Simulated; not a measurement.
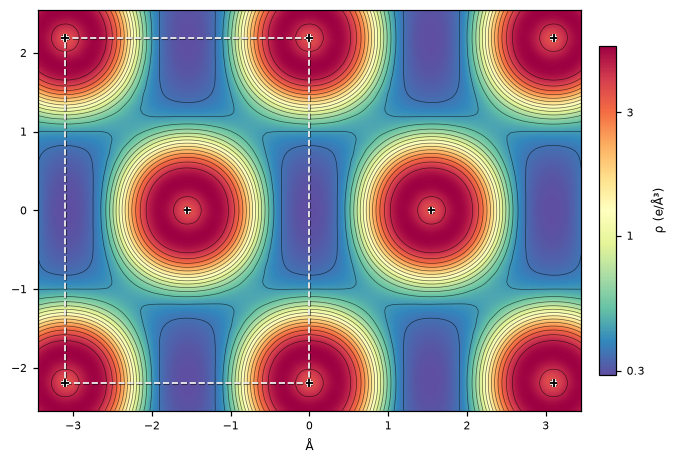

The valence pseudo-density on a plane through atoms (crosses mark nuclei in the plane).

The calculation used an electronic-structure code, Kohn-Sham DFT of a periodic cell, PBEsol, built-in PAW.

Candidates:
A. W, a = 3.10 Å, b = 3.10 Å, c = 3.10 Å, α = 90.00°, β = 90.00°, γ = 90.00°. Space group Im-3m; computed pressure about 18 GPa in this cell.
B. SiO$_{2}$, a = 4.23 Å, b = 4.23 Å, c = 2.69 Å, α = 90.00°, β = 90.00°, γ = 90.00°. Space group P4₂/mnm; a cell that goes back to a database of computed crystals (as listed there, or changed since), not necessarily the ambient phase; computed pressure about −7 GPa in this cell.

> Which candidate gave the map?

Candidate A: W on the (11̄0) plane of the conventional cell, which holds W. W–W (2.68 Å): ρ at the midpoint is about 0.45 e/Å³.

Wall-clock times: PBEsol single point, 2 s on one thread of Intel Xeon at 2.3 GHz; PBEsol band structure (6 atoms), 5.4 s on 2 threads of Arm Neoverse V1. This isn't a like-for-like benchmark. The hosts were shared, and the program was a development build.
